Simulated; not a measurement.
**Geometry relaxation, with input and output: SiO$_{2}$**

The run: geometry relaxation of SiO$_{2}$ (12 atoms in the cell). Method and program: DFT, PBE, plane waves, norm-conserving potentials, spin-orbit coupling.

The structure derives from an entry of the Crystallography Open Database.

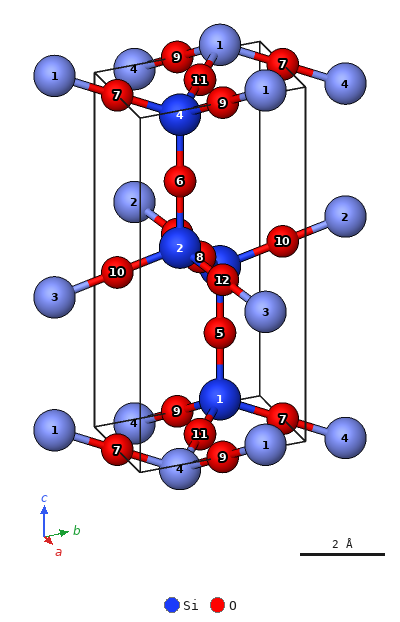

Figure 1. The structure as given in the input (ball-and-stick view of the cell of the calculation, seen slightly off an axis; neighbours outside the cell are drawn fainter; atoms are numbered from 1 in the order of the input).

Input
```yaml
crystal:
  lattice:
    - [5.3282744504, 0.0, 0.0]
    - [-2.6641372252, 4.6144210324, 0.0]
    - [0.0, 0.0, 8.6969924026]
  atoms:
    - { symbol: Si, position: [0.3333333333, 0.6666666667, 0.0624424152] }
    - { symbol: Si, position: [0.6666666667, 0.3333333333, 0.5624424152] }
    - { symbol: Si, position: [0.3333333333, 0.6666666667, 0.4375575848] }
    - { symbol: Si, position: [0.6666666667, 0.3333333333, 0.9375575848] }
    - { symbol: O, position: [0.3333333333, 0.6666666667, 0.25] }
    - { symbol: O, position: [0.6666666667, 0.3333333333, 0.75] }
    - { symbol: O, position: [0.5, 0.0, 0.0] }
    - { symbol: O, position: [0.5, 0.5, 0.5] }
    - { symbol: O, position: [0.0, 0.5, 0.0] }
    - { symbol: O, position: [0.5, 0.0, 0.5] }
    - { symbol: O, position: [0.5, 0.5, 0.0] }
    - { symbol: O, position: [0.0, 0.5, 0.5] }
basis:
  ecutwfc: 420
kpoints:
  mp_grid: { grid: [6, 6, 4] }
hamiltonian:
  xc: pbe
  pseudopotentials: { kind: nc }
scf:
  occupations: { method: gaussian, width: 0.02 }
  max_iter: 50
output:
  forces: true
  eigenvalues: true
  stress: true
relax:
  adjacent_minimum: "off"
  f_tol: 0.01
  max_steps: 30
  cell: { stress_tol: 0.1, fix: [volume] }
magnetization:
  spin_polarized: true
  spin_orbit: true
```

Launched with:
```bash
dft run input.yaml --threads 2 --pin off --max-ram 5120MiB --backend cpu --events-out ev --progress --plain --runs-dir out
```

Output
```
Error: 2 input errors — fix all and re-run
  1. inconsistent input (magnetization.spin_orbit, magnetization.noncollinear): true requires noncollinear: true — spin–orbit coupling acts on 2-spinor wavefunctions; set both flags
  2. inconsistent input (magnetization.spin_orbit, hamiltonian.pseudopotentials.kind): true requires a fully-relativistic hamiltonian.pseudopotentials.kind (nc_fr or paw_fr), or kind: all_electron without datasets and paw, which then solves Dirac's equation on LAPW. paw_fr resolves this project's PAW files (source: dft) by j as it reads them
```

What the run reported

| quantity | value |
| --- | --- |
| outcome | refused by the program |
| space group (tolerance 0.01 Å) | P6₃/mmc (194) |
| hardware | 2 threads of Arm Neoverse V1, 24 GiB of memory available, shared host |

A setting was made wrong on purpose: spin-orbit coupling on scalar files (`magnetization` and `hamiltonian.pseudopotentials`). The program refused the input: “2 input errors — fix all and re-run 1. inconsistent input (magnetization.spin_orbit, magnetization.noncollinear): true requires noncollinear: true — spin–orbit coupling acts on 2-spinor wavefunctions; set both flags 2 …”

The run behind this (12 atoms in its input) lasted 0.01 s of wall time on 2 threads of Arm Neoverse V1. The machine was shared with other jobs. The program was a development build.
